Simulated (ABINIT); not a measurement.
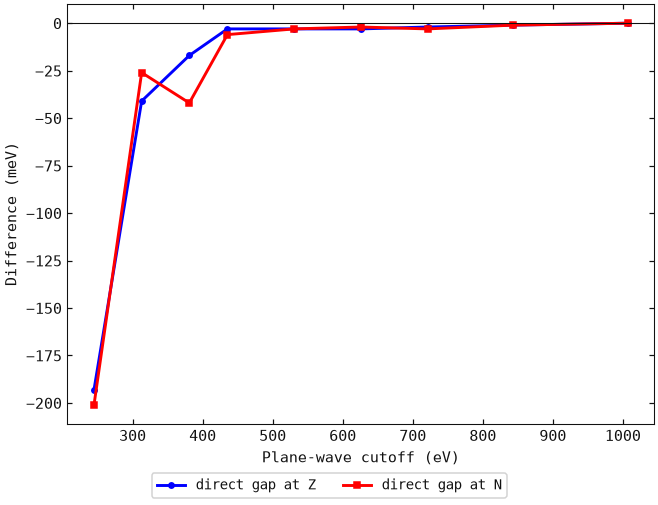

Gaps of BaO$_{2}$, space group I4/mmm, 3 atoms in the primitive cell (a = 3.802 Å, c = 6.779 Å (tetragonal axes)) as the plane-wave cutoff is raised, all else fixed. The plot shows differences from the last run. In reduced coordinates of the cell that was run, Z is (0.5, 0.5, −0.5) and N is (0, 0.5, 0). The cell is at 9 GPa in BLYP. Method: BLYP, JTH PAW PBE v2.0, no spin polarisation, no spin-orbit coupling, 10×10×10 k mesh (ABINIT 10.8.3 (patched build)).

Which plane-wave cutoff is enough for 10 meV?

The direct gap at Z starts −193 meV from the last run and stays within 10 meV of it from 435.4 eV on. The direct gap at N starts −201 meV from the last run and stays within 10 meV of it from 435.4 eV on. The approach isn't monotonic for the direct gap at N.

| plane-wave cutoff | direct gap at Z (eV) | direct gap at N (eV) |
| --- | --- | --- |
| 244.9 eV | 2.176 | 3.361 |
| 312.9 eV | 2.328 | 3.536 |
| 381 eV | 2.352 | 3.520 |
| 435.4 eV | 2.366 | 3.556 |
| 530.6 eV | 2.366 | 3.559 |
| 625.9 eV | 2.366 | 3.560 |
| 721.1 eV | 2.367 | 3.559 |
| 843.6 eV | 2.368 | 3.561 |
| 1007 eV | 2.369 | 3.562 |

The PAW data sets were made with another functional. The atomic spheres overlap. Spin-orbit coupling is left out, which matters for Ba. LDA, GGA and most meta-GGA functionals understate gaps.

Run times: 9 timed runs behind this (BLYP single point; inputs of 3 atoms) took 28 s to 3.1 min of wall time each (median 74 s), on one thread of Arm Neoverse V2. Launch command: `abinit run.abi > log 2>&1`. The hosts were shared with other jobs, which can slow a run.
